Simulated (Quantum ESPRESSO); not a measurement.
# Energy of Ga$_{2}$O$_{3}$ along an even scaling of the cell

System: Ga$_{2}$O$_{3}$ (C2/m, 10 atoms in the cell).
Method: Kohn-Sham DFT of a periodic cell, LDA, GBRV 1.5 LDA, no spin polarisation (Quantum ESPRESSO 7.5).

The 7 runs differ only in the geometry, by an even scaling of the cell at fixed fractional positions. The structure derives from an entry of the Crystallography Open Database.

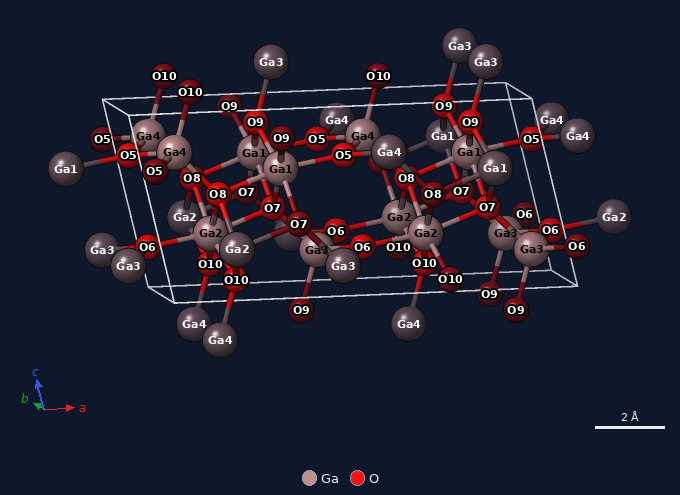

Figure 1. The structure of run 4 (ball-and-stick view of the cell 2 times as large as that of the calculation, set on its symmetry axes, seen at an oblique angle; neighbours outside the cell are drawn fainter; atoms are numbered from 1 in the order of the input).

### Input of run 4
```
&CONTROL
  calculation = 'scf'
  prefix = 'pwscf'
  outdir = './tmp'
  pseudo_dir = './pseudo'
  tprnfor = .true.
  tstress = .true.
  disk_io = 'nowf'
/
&SYSTEM
  ibrav = 0
  nat = 10
  ntyp = 2
  ecutwfc = 56
  ecutrho = 448
  nbnd = 72
  occupations = 'smearing'
  smearing = 'fd'
  degauss = 0.00367493
/
&ELECTRONS
  conv_thr = 2d-09
  electron_maxstep = 120
  mixing_beta = 0.5
/
ATOMIC_SPECIES
Ga    69.7230 ga_lda_v1.4.uspp.F.UPF
O     15.9990 o_lda_v1.2.uspp.F.UPF
CELL_PARAMETERS angstrom
   6.1070000000   -1.5185500000    0.0000000000
   6.1070000000    1.5185500000    0.0000000000
  -1.3859888959    0.0000000000    5.6300087380
ATOMIC_POSITIONS crystal
Ga     0.3413400000    0.3413400000    0.6859800000
Ga     0.6586600000    0.6586600000    0.3140200000
Ga     0.9095000000    0.9095000000    0.2054000000
Ga     0.0905000000    0.0905000000    0.7946000000
O      0.5041000000    0.5041000000    0.7434000000
O      0.4959000000    0.4959000000    0.2566000000
O      0.8267000000    0.8267000000    0.4368000000
O      0.1733000000    0.1733000000    0.5632000000
O      0.8355000000    0.8355000000    0.8902000000
O      0.1645000000    0.1645000000    0.1098000000
K_POINTS automatic
5 5 3 0 0 0
```

Command:
```bash
OMP_NUM_THREADS=1 mpirun -n 2 pw.x -nk 2 -in pw.in > pw.out
```

Run 6 differs from it as follows:
```diff
-   6.1070000000   -1.5185500000    0.0000000000
-   6.1070000000    1.5185500000    0.0000000000
-  -1.3859888959    0.0000000000    5.6300087380
+   6.1873644791   -1.5385332127    0.0000000000
+   6.1873644791    1.5385332127    0.0000000000
+  -1.4042276835    0.0000000000    5.7040962965
```

### Results, with one run withheld

```tsv
run	volume per atom (Å³)	free energy per atom, from the lowest run given (meV)	pressure (GPa)	gap on the mesh (eV)
1	9.816	17.35	11.67	2.94
2	10.025	5.35	6.30	2.75
3	10.233	0.00	1.49	2.56
4	10.442	0.57	−2.81	2.37
5	10.651	6.46	−6.66	2.19
6	10.860	?	?	?
7	11.069	32.03	−13.19	1.85
```

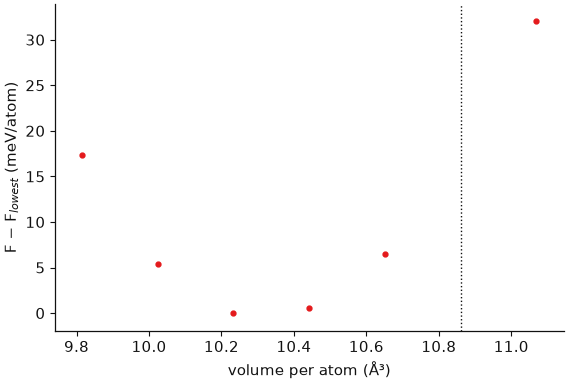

Figure 2. Free energy per atom of the runs given; the dotted line marks run 6.

Fit the runs given and predict run 6.

A cubic polynomial in V^(−2/3) (the Birch–Murnaghan form), fitted to the 6 runs given, misses them by under 0.01 meV per atom. With x = V^(−2/3) − 0.21043 Å⁻², it reads F = −0.32311 − 417.02 x + 3.4932e+05 x² + 4.0983e+05 x³ (meV per atom). At run 6 it gives 17.11 meV per atom, and the run itself gives 17.11. The slope of the fit gives a pressure −dF/dV of −9.86 GPa there, and the run prints −10.11 GPa. The two needn't agree exactly: the fit is approximate, and the printed stress is taken on a finite basis. The fit has its minimum at 10.316 Å³ per atom, where V d²F/dV² gives 215 GPa. Cell shape and fractional positions are held, so this is the stiffness under even scaling; the relaxed bulk modulus wasn't computed. The gap on the mesh goes, without turning, from 2.94 eV in run 1 to 1.85 eV in run 7; run 6 has 2.02 eV. These are gaps of this functional on this mesh, which can miss the band edges; they aren't the measured gap.

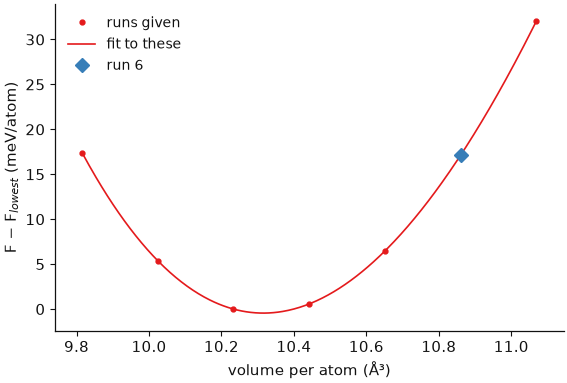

Figure 3. The fit and the withheld run.

### Some lines of the output (run 6)
```
[...]
     total energy              =   -1853.66217068 Ry
     total energy              =   -1854.14887245 Ry
     total energy              =   -1854.15481711 Ry
     total energy              =   -1854.15936185 Ry
     total energy              =   -1854.15983593 Ry
     total energy              =   -1854.16027235 Ry
     total energy              =   -1854.16027762 Ry
     total energy              =   -1854.16027901 Ry
     total energy              =   -1854.16027910 Ry
     the Fermi energy is     9.3391 ev
!    total energy              =   -1854.16027910 Ry
     The total energy is F=E-TS. E is the sum of the following terms:
     Computing stress (Cartesian axis) and pressure
          total   stress  (Ry/bohr**3)                   (kbar)     P=     -101.07
```

Cost: 7 timed runs behind this (LDA single point; inputs of 10 atoms) took 3.1 to 3.3 min of wall time each (median 3.2 min), on 2 MPI ranks of Arm Neoverse V1. The hosts were shared with other jobs, which can slow a run.
